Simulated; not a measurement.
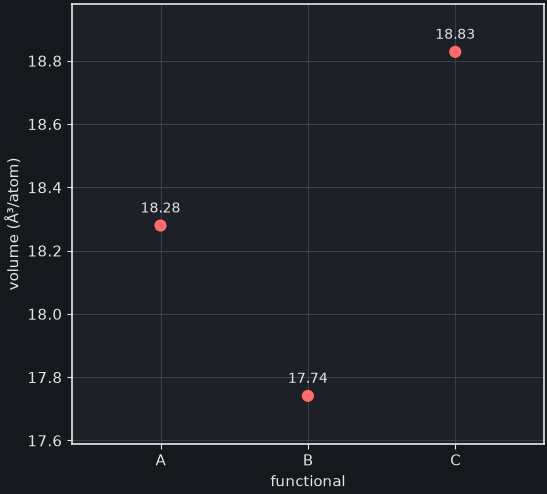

Plotted: volume by functional for Ta, space group Fm-3m (No. 225). The labels are replaced by letters. In alphabetical order the cases are: LDA; PBE; PBE+D3(BJ).

The cell holds 1 atoms.

Calculation: volume and cell lengths of one structure relaxed by several density functionals; plane waves with PAW datasets, Γ-centred k mesh. All runs: no spin polarisation.

occupations Gaussian; smearing width 0.1 eV.

The space group named is that of the starting cell.

> Which letter stands for which functional?

A: PBE+D3(BJ) (18.3 Å³/atom); B: LDA (17.7 Å³/atom); C: PBE (18.8 Å³/atom).

Time and hardware: 3 of the runs behind this took 11 to 17 s of wall time each, on one thread of Arm Neoverse V1 or Intel Xeon Platinum 8259CL (Skylake/Cascade Lake). Shared hosts; development build.
